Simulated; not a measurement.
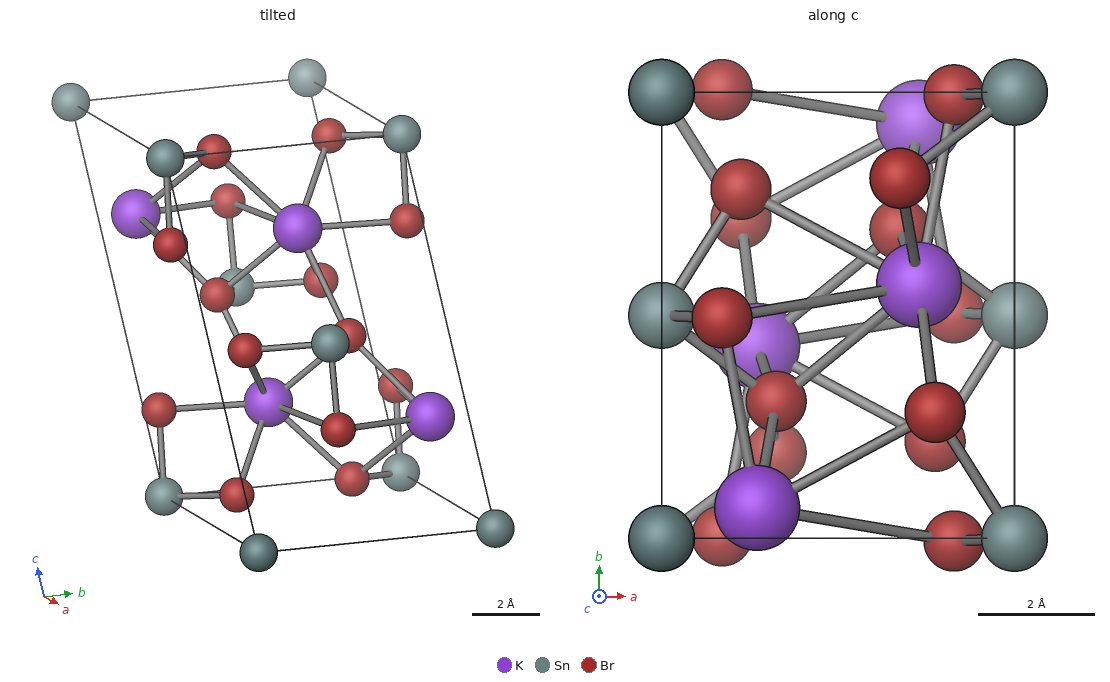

We look at a ball-and-stick model of the crystal slightly off an axis and along the c axis. One conventional unit cell is framed, with atoms on its boundary repeated.

K2SnBr6, space group P2_1/c (No. 14), a = 7.448 Å, b = 7.726 Å, c = 12.858 Å, α = 90.00°, β = 124.86°, γ = 90.00°. The structure was taken from a structure listed in the Materials Project. Earlier steps of the study may have refined or changed the cell and positions. It went into a calculation with the program.

This one geometry was computed with an electronic-structure code (DFT, plane waves, PAW) at five levels of theory: PBE0, PBE with spin-orbit coupling, r2SCAN, HSE06 and PBE. It was relaxed beforehand with r2SCAN.

> How does the band gap change with the level of theory?

PBE with spin-orbit coupling: a gap of 1.79 eV, direct; PBE: a gap of 1.84 eV, indirect, though the smallest direct gap is only 3 meV larger; r2SCAN: a gap of 2.22 eV, indirect, though the smallest direct gap is only 2 meV larger; HSE06: a gap of 2.90 eV, indirect, though the smallest direct gap is only 4 meV larger; PBE0: a gap of 3.62 eV, indirect, though the smallest direct gap is only 5 meV larger.

> Collect the results in a table.

| level | cutoff (eV) | k-mesh of the run's cell | gap (eV) | pressure (GPa) |
| --- | --- | --- | --- | --- |
| PBE0 | 420 | 2×2×2 | 3.62 | 0.1 |
| PBE with spin-orbit coupling | 420 | 4×4×4 | 1.79 | 1.2 |
| r2SCAN | 500 | 4×4×4 | 2.22 | 0.0 |
| HSE06 | 420 | 2×2×2 | 2.90 | 0.1 |
| PBE | 420 | 4×4×4 | 1.84 | 1.1 |

Gaps are taken on the k-mesh, the band path or extra points of each run.

Cost: 5 timed runs behind this (inputs of 18 atoms) took 27 s to 2.3 min of wall time each (median 38 s), on one NVIDIA H100 GPU, with 4 threads of AMD EPYC 7R13 (Zen 3). For example: r2SCAN single point, 37 s; PBE band structure, 38 s; HSE06 single point, 2.2 min; PBE0 single point, 2.3 min. The times give a sense of scale, and aren't a controlled comparison. The hosts were shared, and the program was a development build.
